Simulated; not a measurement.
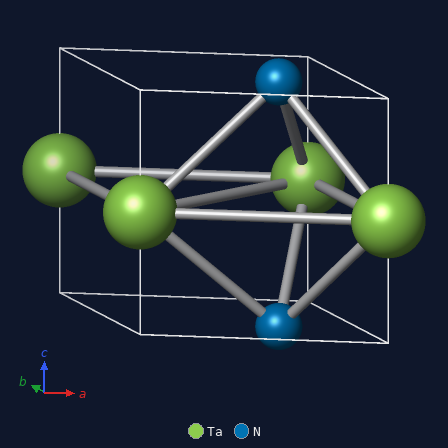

System: TaN, space group P-6m2 (No. 187). The picture shows the conventional cell.

Structure:
```yaml
crystal:
  lattice:
    - [2.93800, 0.00000, 0.00000]
    - [-1.46900, 2.54438, 0.00000]
    - [0.00000, 0.00000, 2.88300]
  atoms:
    - { symbol: Ta, position: [0.00000, 0.00000, 0.50000] }
    - { symbol: N, position: [0.66667, 0.33333, 0.00000] }
```

Computed with an electronic-structure code: plane-wave DFT, no spin polarisation; energies at scaled volumes of the given cell, shape and fractions fixed, counted from the fit's minimum, third-order Birch-Murnaghan fit. Level: r2SCAN.

```tsv
setting	value
k mesh	10×10×9
occupations	Fermi–Dirac
smearing width	0.05 eV
potentials	built-in PAW
wave cutoff	500 eV
density cutoff	2000 eV
```

Predict the energy and pressure against volume. The volume takes the values 10.13, 10.34, 10.56, 10.78, 10.99, 11.21, 11.42 Å³/atom.

A third-order Birch–Murnaghan fit gives V0 = 10.77 Å³/atom, B0 = 361 GPa and B′ = 4.3. The energy is 47.57 meV/atom at volume 10.13 Å³/atom and 40.26 meV/atom at 11.42 Å³/atom; the lowest computed point is at volume 10.78 Å³/atom (0.00 meV/atom). The pressure falls from 25.17 GPa at volume 10.13 Å³/atom to −18.73 GPa at 11.42 Å³/atom, and changes sign near 10.77 Å³/atom.

```tsv
volume (Å³/atom)	energy (meV/atom)	pressure (GPa)
10.13	47.57	25.17
10.34	20.14	15.78
10.56	4.69	7.34
10.78	0.00	-0.25
10.99	5.01	-7.07
11.21	18.72	-13.21
11.42	40.26	-18.73
```

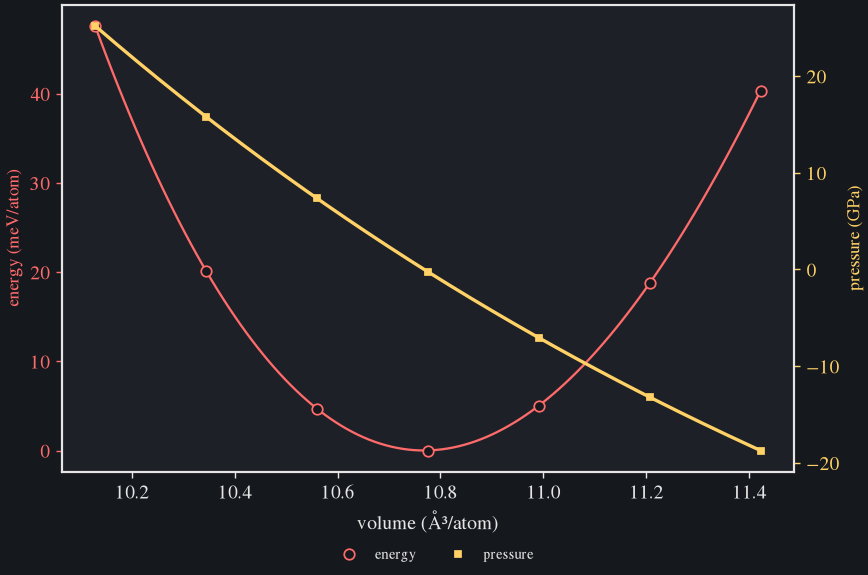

Limits of the calculation: the atomic fractions, and in a volume scan the shape, are frozen while scaling, which makes layered, chain and framework solids too stiff.

Timing: the r2SCAN equation of state behind this (2 atoms in its input) took 18 s (wall time) on 2 threads of AMD EPYC 7R13 (Zen 3). The host was shared, and the program was a development build.
